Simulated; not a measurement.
A periodic structure is given below.

```
Ba Ti O
1.0
     4.02680    0.00000    0.00000
     0.00000    4.02680    0.00000
     0.00000    0.00000    4.04512
Ba Ti O
1 1 3
Direct
  0.00000 0.00000 0.00000
  0.50000 0.50000 0.48200
  0.50000 0.50000 0.01600
  0.50000 0.00000 0.51500
  0.00000 0.50000 0.51500
```

> Describe what this structure looks like.

Its composition is BaTiO₃. The structure has P4mm (No. 99) symmetry and a primitive tetragonal lattice. One cell contains 1 Ba, 1 Ti, 3 O, 5 atoms in all. Ba is coordinated by twelve O in a cuboctahedral arrangement at 2.81 to 2.90 Å. Each Ti is bonded to six O in a distorted octahedral arrangement at 1.89 to 2.16 Å. About every O there are four Ba and two Ti in a distorted octahedral arrangement (2.81 to 2.90 Å to Ba, 1.89 to 2.16 Å to Ti). The bonds build a three-dimensional framework.

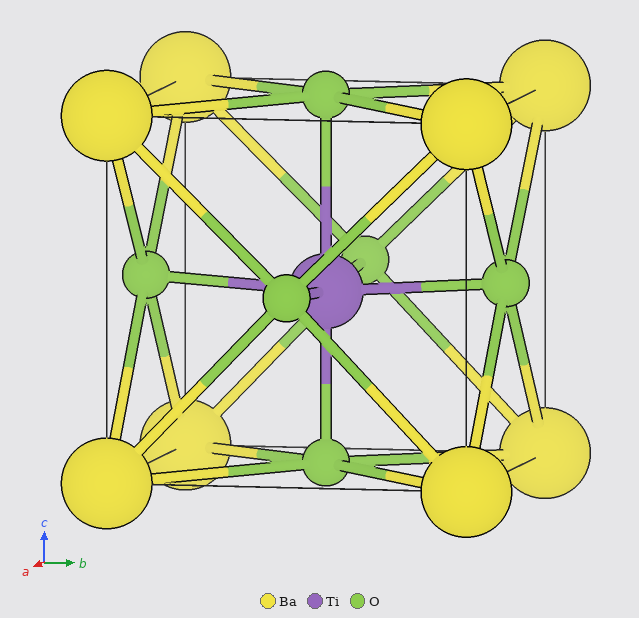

Structure drawing (ball-and-stick), viewed slightly off an axis. The conventional unit cell is drawn as a box.

Where the cell comes from: a structure as deposited in the Crystallography Open Database, scaled to 102.0 % of the listed volume. No relaxation was applied. An electronic-structure calculation with the program was run on it.

Run time: the run behind this (10 atoms in its input) needed 97 s on one thread (processor not recorded). The program was a development build.
